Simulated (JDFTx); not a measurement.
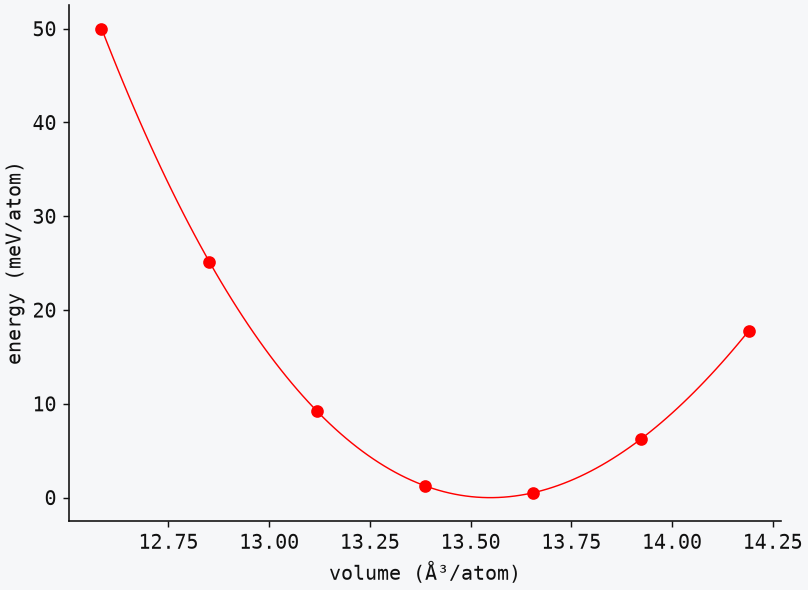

The figure shows the energy against volume.

How it was computed, with JDFTx 1.7.0 (patched build): plane-wave DFT, no spin polarisation; energies at scaled volumes of the given cell, shape and fractions fixed, counted from the fit's minimum, third-order Birch-Murnaghan fit. Level: PBE.

Question: For which of these solids was it computed?
A. AlRu, Pm-3m (No. 221)
B. Tb, Im-3m (No. 229)
C. MgO, P6_3mc (No. 186)
D. NbRu, P4/mmm (No. 123)

Answer: A, AlRu: energy from 0.52 meV/atom to 50.02 meV/atom, V0 13.55 Å³/atom, B0 204 GPa. The others give: NbRu, energy from 1 meV/atom to 163 meV/atom, V0 16.02 Å³/atom, B0 233 GPa; MgO, energy from 0.21 meV/atom to 36.48 meV/atom, V0 12.12 Å³/atom, B0 115 GPa; Tb, energy from 0.35 meV/atom to 17.65 meV/atom, V0 32.17 Å³/atom, B0 39.2 GPa.

For MgO, limits of the calculation: the atomic fractions, and in a volume scan the shape, are frozen while scaling, which makes layered, chain and framework solids too stiff.

For NbRu, limits of the calculation: the atomic fractions, and in a volume scan the shape, are frozen while scaling, which makes layered, chain and framework solids too stiff.

For Tb, limits of the calculation: f electrons in core; spin polarisation left out, magnetic elements.
